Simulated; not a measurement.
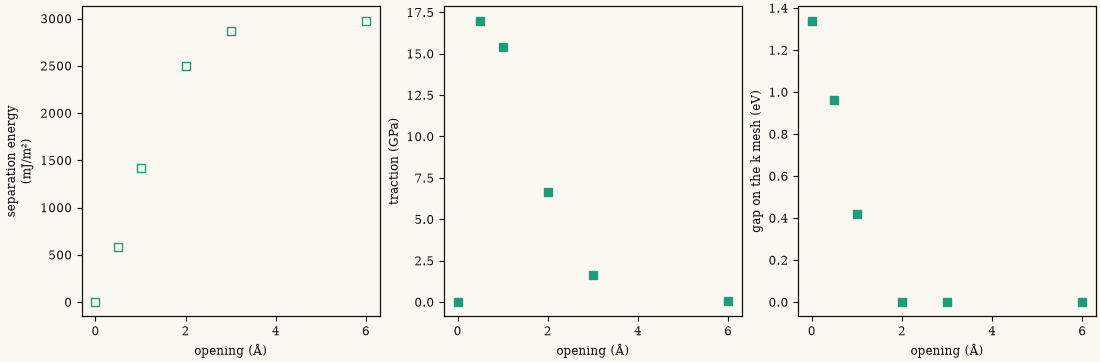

The figure shows the separation energy, traction and gap on the k mesh against opening for AlGaAs₂, space group R3m (No. 160).

The given structure:
```
CELL_PARAMETERS angstrom
-4.01181 0.00000 0.00000
-2.00591 -3.47433 0.00000
0.00000 0.00000 19.65075
ATOMIC_POSITIONS crystal
Al 0.66667 0.66667 0.10363
Al 0.00000 0.00000 0.77030
Al 0.33333 0.33333 0.43697
Ga 0.66667 0.66667 0.60414
Ga 0.00000 0.00000 0.27081
Ga 0.33333 0.33333 0.93748
As 0.66667 0.66667 0.22880
As 0.00000 0.00000 0.89546
As 0.33333 0.33333 0.56213
As 0.66667 0.66667 0.72916
As 0.00000 0.00000 0.39583
As 0.33333 0.33333 0.06250
```

Calculation: rigid opening of a crystal across a plane by lengthening cell vector c along the normal, one cut a cell, unrelaxed, by plane-wave density functional theory with PAW datasets, free energies less that of the undisturbed cell; scalar-relativistic. Level: r2SCAN, no spin polarisation.

wave cutoff 500 eV; k mesh 8×8×2; occupations Gaussian; smearing width 0.05 eV; k shift (0, 0, 0) (mesh steps); start relaxed; height of the cut 0 (fraction of cell vector c).

> What work of separation does the curve reach?

The energy levels off at about 2980 mJ/m², the work of separating the two rigid halves, or 1490 mJ/m² for each new face on average.

> Read off the course of the separation energy.

It rises from 0.0 mJ/m² at opening 0.0 Å to 2978.6 mJ/m² at 6.0 Å.

> Read off the course of the traction.

It goes from 0.00 GPa at opening 0.0 Å to 0.08 GPa at 6.0 Å, not monotonically, with a high of 17.00 GPa at 0.5 Å.

Limits of the calculation: gap closes along the scan on a mesh chosen for the insulator.

Timing: 6 of the runs behind this (r2SCAN single point; inputs of 12 atoms) took 23 to 54 s of wall time each (median 29 s), on 2 threads of Intel Xeon 6975P-C (Granite Rapids). Launch command: `dft run input.yaml --threads 2 --pin off --max-ram 5120MiB --backend cpu --events-out ev --progress --plain --runs-dir out`. The hosts were shared with other jobs. The program was a development build.
